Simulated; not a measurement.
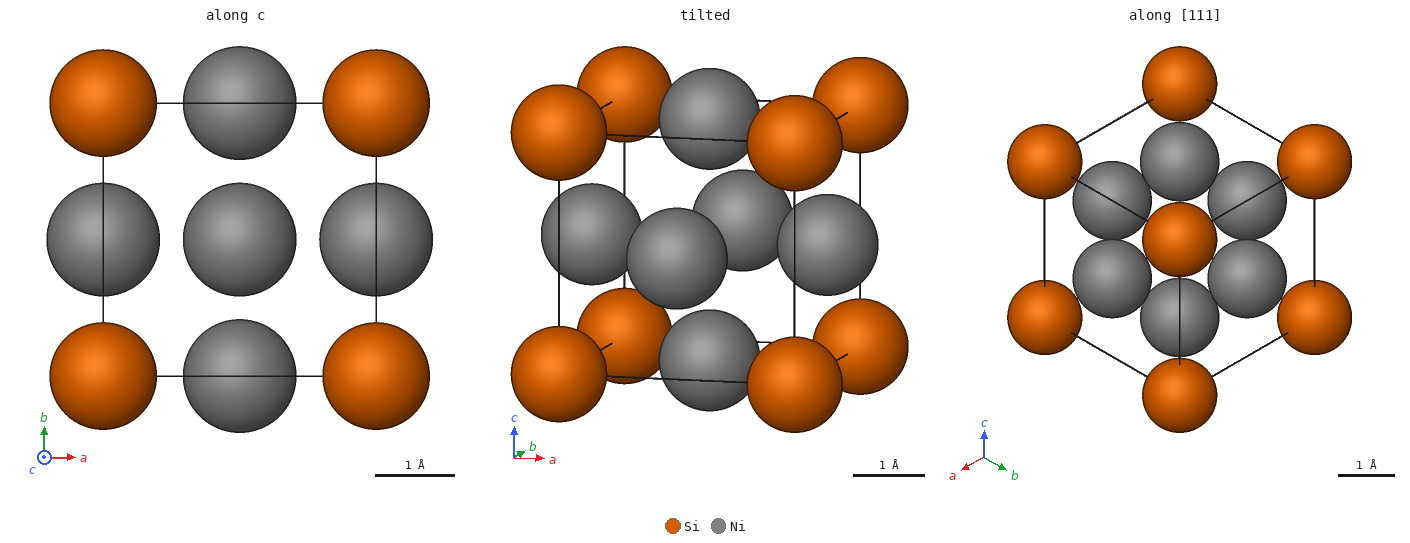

The figure gives a spheres-only picture of the atoms, viewed along the c axis, slightly off an axis and along [111]. Thin lines show the conventional unit cell, with boundary atoms drawn in all their periodic places.

Edges and angles: a = 3.461 Å, b = 3.461 Å, c = 3.461 Å, α = 90.00°, β = 90.00°, γ = 90.00°.

What is the chemical formula?

SiNi3. The cell holds 1 Si, 3 Ni, counting shared atoms by their share.

Space group?

Pm-3m (No. 221), with Si on 1a and Ni on 3c.

What is the name of this structure type?

Cu₃Au (L1₂) type.

The structure was taken from a structure as deposited in the Crystallography Open Database. Earlier steps of the study, as a rule a relaxation of our own, may have changed the cell and positions, so they can lie some per cent off the listed ones. The program was used for an electronic-structure calculation on it.

The PBEsol phonon run behind this took 4.8 min of wall time on 2 threads of Intel Xeon Platinum 8488C (Sapphire Rapids), with a peak memory of 2.3 GiB. The host was shared, and the program was a development build.
